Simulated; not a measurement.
# TaN: geometry relaxation (part 4 of 4)

Continued. System: TaN (slab, 36 atoms in the cell). Method: DFT PBEsol, scalar-relativistic, plane waves, PAW, no spin polarisation; cutoff 420 eV, 3×8×1 k-mesh, Gaussian smearing of 0.1 eV. The structure derives from an entry of the Crystallography Open Database. The input holds or restrains some coordinates. It belongs to a series of runs on one base structure; here: flat (0 0 1) slab.

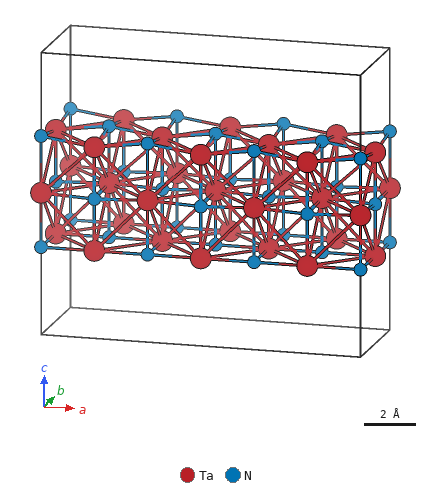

**Figure 1.** The geometry at step 5 of the log (ball-and-stick view of the cell of the calculation, with the vacuum cut short, seen slightly off an axis).

## Remarks

The program warns: the exchange-correlation potential is rough where the density is thin. Spin–orbit coupling is left out, which matters for Ta.

A run of the PBEsol relaxation behind this (36 atoms in its input) took 7 min on 4 threads of Intel Xeon Platinum 8259CL (Skylake/Cascade Lake), with a peak memory of 4.5 GiB. The host was shared, and the program was a development build.
